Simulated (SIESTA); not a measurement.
## MnAu: 7 runs along one coordinate

System: MnAu (2 atoms in the cell).
Method: Kohn-Sham DFT of a periodic cell, PBEsol, PseudoDojo 0.4 standard, converted to PSML, spin-polarised (SIESTA 5.4.2).

The 7 runs differ only in the geometry, by an even scaling of the cell at fixed fractional positions. The structure derives from a Materials Project entry.

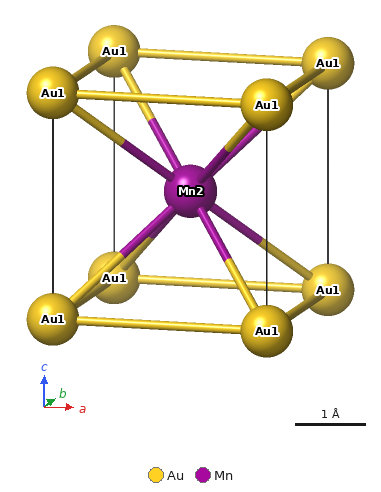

Figure 1. The structure of run 4 (ball-and-stick view of the cell of the calculation, seen slightly off an axis; atoms are numbered from 1 in the order of the input). An atom can appear more than once, as a periodic image.

## Input of run 4
```
SystemName                      MnAu
SystemLabel                     MnAu
NumberOfSpecies                 2
NumberOfAtoms                   2
%block ChemicalSpeciesLabel
  1  79 Au
  2  25 Mn
%endblock ChemicalSpeciesLabel

LatticeConstant                 1.0 Ang
%block LatticeVectors
     3.1887250000     0.0000000000     0.0000000000
     0.0000000000     3.1887250000     0.0000000000
     0.0000000000     0.0000000000     3.3098630000
%endblock LatticeVectors
AtomicCoordinatesFormat         Fractional
%block AtomicCoordinatesAndAtomicSpecies
     0.0000000000     0.0000000000     0.0000000000  1  Au
     0.5000000000     0.5000000000     0.5000000000  2  Mn
%endblock AtomicCoordinatesAndAtomicSpecies

%block kgrid.MonkhorstPack
    8   0   0  0.0
    0   8   0  0.0
    0   0   8  0.0
%endblock kgrid.MonkhorstPack
XC.Functional                   GGA
XC.Authors                      PBEsol
PAO.BasisSize                   DZP
PAO.EnergyShift                 0.003 Ry
Mesh.Cutoff                     800 Ry
Spin                            polarized
%block DM.InitSpin
    1   0.000
    2   4.000
%endblock DM.InitSpin
OccupationFunction              FD
ElectronicTemperature           0.05 eV
MaxSCFIterations                200
SCF.MustConverge                false
SCF.Mixer.Method                Pulay
SCF.Mixer.Weight                0.1
SCF.Mixer.History               10
SCF.DM.Tolerance                5.0e-05
SCF.H.Tolerance                 1.0e-03 eV
WriteForces                     true
Charge.Mulliken                 end
Charge.Hirshfeld                end
Charge.Voronoi                  end
SaveRho                         true
SaveElectrostaticPotential      true
%block PAO.Basis
  Au 5
  n=5 0 2
    2.662 0.000
  n=6 0 2
    6.968 0.000
  n=5 1 2
    3.170 0.000
  n=6 1 1
    6.968
  n=5 2 2
    5.436 0.000
  Mn 5
  n=3 0 2
    2.738 0.000
  n=4 0 2
    7.595 0.000
  n=3 1 2
    3.070 0.000
  n=4 1 1
    7.595
  n=3 2 2
    5.098 0.000
%endblock PAO.Basis
```

Command:
```bash
siesta MnAu.fdf > MnAu.out 2>&1
```

Lattice vectors (Å) and fractional positions of run 4:
```
   3.188725    0.000000    0.000000
   0.000000    3.188725    0.000000
   0.000000    0.000000    3.309863
Au  0.000000  0.000000  0.000000
Mn  0.500000  0.500000  0.500000
```

Run 5 has the same physical settings and fractional positions; its lattice vectors (Å) are:
```
   3.209843    0.000000    0.000000
   0.000000    3.209843    0.000000
   0.000000    0.000000    3.331783
```

## Results, with one run withheld

```tsv
run	volume per atom (Å³)	free energy per atom, from the lowest run given (meV)	pressure (GPa)
1	15.818	0.00	0.12
2	16.154	2.45	−2.41
3	16.491	10.01	−4.77
4	16.827	22.35	−6.94
5	17.164	?	?
6	17.500	59.39	−10.57
7	17.837	83.39	−12.23
```

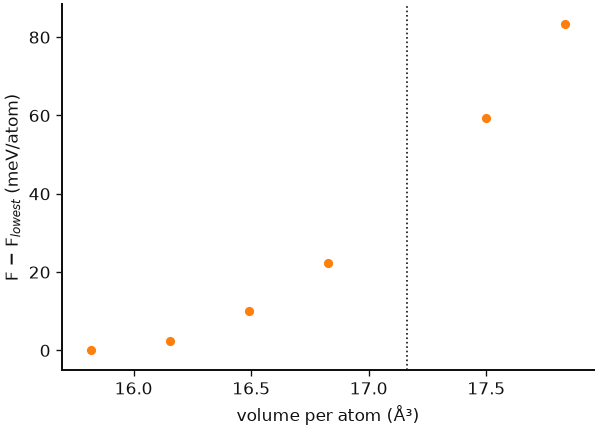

Figure 2. Free energy per atom of the runs given; the dotted line marks run 5.

What should run 5 give?

A cubic polynomial in V^(−2/3) (the Birch–Murnaghan form), fitted to the 6 runs given, misses them by at most 0.03 meV per atom. With x = V^(−2/3) − 0.15278 Å⁻², it reads F = 18.954 − 6583.4 x + 5.7534e+05 x² − 6.5057e+05 x³ (meV per atom). At run 5 it gives 38.95 meV per atom, and the run itself gives 38.96. The slope of the fit gives a pressure −dF/dV of −8.85 GPa there, and the run prints −8.83 GPa. The fit has its minimum at 15.839 Å³ per atom, where V d²F/dV² gives 128 GPa. Cell shape and fractional positions are held, so this is the stiffness under even scaling; the relaxed bulk modulus wasn't computed.

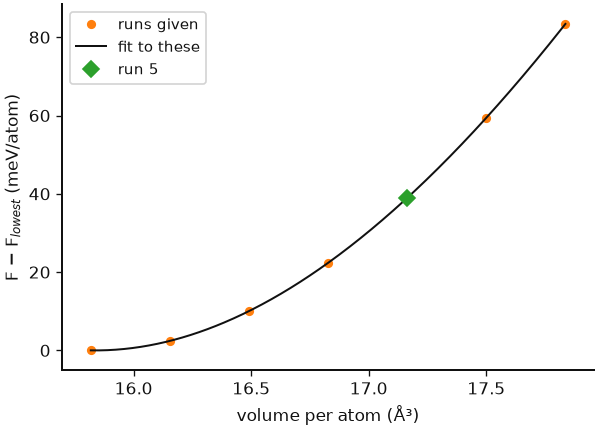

Figure 3. The fit and the withheld run.

## Some lines of the output (run 5)
```
[...]
outcell: Cell volume (Ang**3)        :     34.3277
stepf: Fermi-Dirac step function
siesta: Etot    =     -6964.795904
siesta: FreeEng =     -6964.813122
        iscf     Eharris(eV)        E_KS(eV)     FreeEng(eV)     dDmax    Ef(eV) dHmax(eV)
siesta: E_KS(eV) =            -6970.8048
siesta: E_KS - E_eggbox =     -6970.8048
siesta: Etot    =     -6970.804811
siesta: FreeEng =     -6970.814286
siesta:         Fermi =      -3.236469
siesta: Cell volume =         34.327670 Ang**3
    Orbital volume contribution        =           1.761233 eV
```

Notes: Points of doubt noted for this run: mulliken charges of long orbitals. Spin–orbit coupling is left out, which matters for Au. With a small basis of atomic orbitals these values can differ much from converged plane-wave results.

Timing: 7 timed runs behind this (PBEsol single point; inputs of 2 atoms) took 68 to 79 s of wall time each (median 72 s), on one thread of Arm Neoverse V2. The hosts were shared, so the times are rough.
